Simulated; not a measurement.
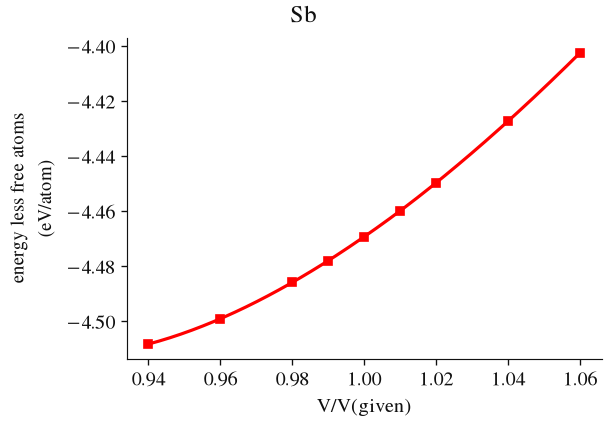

Caption: Energy less free atoms against V/V(given) for Sb, space group Pm-3m (No. 221).

V(given) is 31.55 Å³/atom.

The energy less free atoms rises from −4.5083 eV/atom at V/V(given) 0.94 to −4.4025 eV/atom at 1.06.

Computed with an electronic-structure code: periodic Kohn-Sham DFT of a crystal at fixed atoms, scaled to the stated factor times the given cell, energy less spherical unpolarised free atoms. Level: PBEsol.

method all-electron LAPW; relativity scalar; k mesh 12×12×12; occupations Fermi–Dirac; smearing width 0.08 eV; basis error target 1 (meV/atom); nucleus Gaussian.

Cell as given: a = 3.160 Å, b = 3.160 Å, c = 3.160 Å, α = 90.00°, β = 90.00°, γ = 90.00°; 1 atom.

Caveats: no spin-orbit coupling on heavy atoms; the volumes run don't bracket the minimum of the energy, so any equilibrium value is extrapolated.

Timing: 9 timed runs behind this took 4 to 4.8 s of wall time each (median 4 s), on one thread of Intel Xeon 6975P-C (Granite Rapids). The hosts were shared, so the times are rough. The program was a development build.
